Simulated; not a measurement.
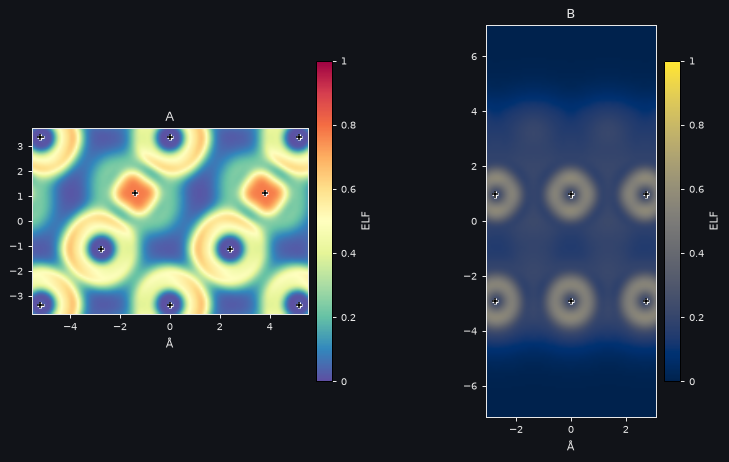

The electron localisation function of 2 systems, each on a plane through atoms (crosses mark nuclei in the plane).

Theory: DFT PBE+D3(BJ), scalar-relativistic, plane waves, PAW.

System 1: Te₂Rh, the (110) plane of the conventional cell. Space group P-3m1; changed on purpose from its base cell (volume × 0.97, shape and atoms relaxed); computed pressure about 2 GPa in this cell; computed without spin polarisation.

```
Te Rh
1.0
     3.88778    0.00000    0.00000
    -1.94389    3.36691    0.00000
     0.00000    0.00000    5.18227
Te Rh
2 1
Cartesian
  0.0000 2.2446 1.3788
  1.9439 1.1223 3.8035
  0.0000 0.0000 0.0000
```

System 2: Pd (slab), the (100) plane of the calculation cell, a cut from vacuum to vacuum. 

Which map belongs to which system?

Panel A is system 1, Te₂Rh: the plane holds Te and Rh. Te–Rh (2.63 Å): the ELF is about 0.50 at the midpoint. Panel B is system 2, Pd: the plane holds Pd. Pd–Pd (2.75 Å): the ELF is about 0.20 at the midpoint: no localised pair shows between them.

Wall time of the runs: PBE+D3(BJ) relaxation (4 atoms), 17 s; PBE+D3(BJ) fixed-volume relaxation (3 atoms), 33 s. They ran on one thread of Intel Xeon 6975P-C (Granite Rapids). The times give a sense of scale, and aren't a controlled comparison. The hosts were shared, and the program was a development build.
